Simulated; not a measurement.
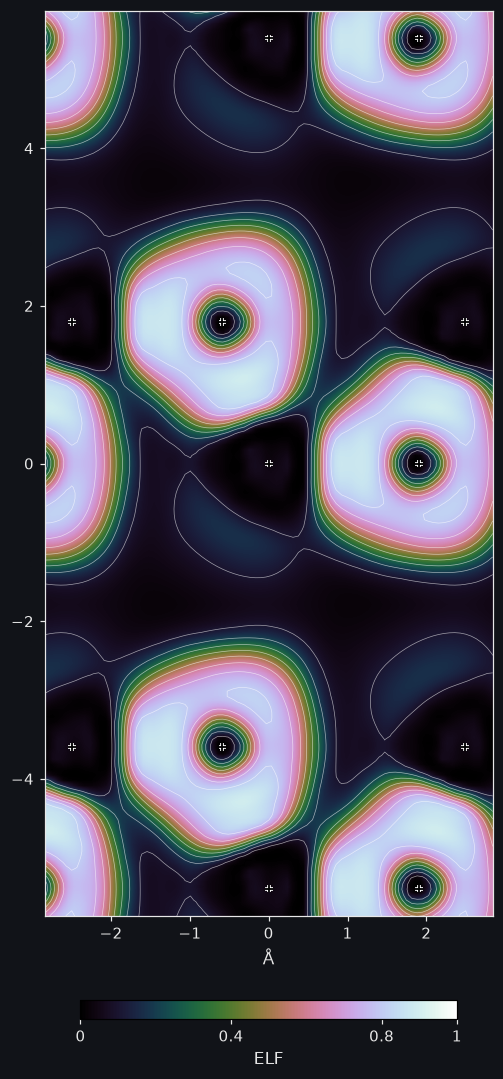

The electron localisation function on a plane through atoms (crosses mark nuclei in the plane).

These are results of DFT LDA, scalar-relativistic, plane waves, PAW, not measurements.

Candidates:
A. AlN, a = 3.11 Å, b = 3.11 Å, c = 4.98 Å, α = 90.00°, β = 90.00°, γ = 120.00°. Space group P6₃mc; a generated structure, not necessarily the stable one.
B. Ca₂CuO₃, a = 3.26 Å, b = 7.52 Å, c = 6.63 Å, α = 73.53°, β = 75.76°, γ = 90.00°. Space group Immm; computed pressure about −8 GPa in this cell; spin-polarised.

Which system is this?

Answer. Candidate A: AlN on the (110) plane of the conventional cell, which holds Al and N. Al–N (1.89 Å): the ELF peaks at about 0.90 between the atoms; a polar covalent bond.

Of two timed runs behind this (LDA single point; inputs of 4 to 12 atoms), the shorter took 0.49 s of wall time and the longer 19 s, on 2 to 4 threads of AMD EPYC 9R45 (Zen 5). The hosts were shared, so the times are rough. The program was a development build.
